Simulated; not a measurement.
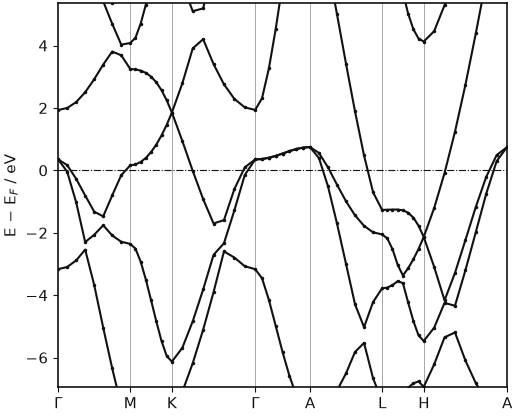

What does this figure show?

Band structure of AlB2-type MgB₂, space group P6/mmm, 3 atoms in the cell (a = 3.085 Å, c = 3.523 Å (hexagonal axes)). Level of theory: r2SCAN, all-electron LAPW, no spin polarisation, no spin-orbit coupling, 10×10×8 k mesh, Fermi-Dirac smearing of 0.05 eV. Energies are counted from the Fermi level. The path runs straight from each named point to the next.

A metal: 3 bands cross the Fermi level along this path. Bands cross the Fermi level on Γ–M, K–Γ, A–L and H–A, and not on M–K, Γ–A and L–H. At Γ the nearest levels lie 3.17 eV below and 0.35 eV above the Fermi level.

Bands are joined in order of energy, so crossings between the computed points show as kinks or gaps.

Run time: the r2SCAN band structure behind this (3 atoms in its input) took 4.8 s on 2 threads of Arm Neoverse V2, with a peak memory of 0.3 GiB. The host was shared with other jobs. The program was a development build.
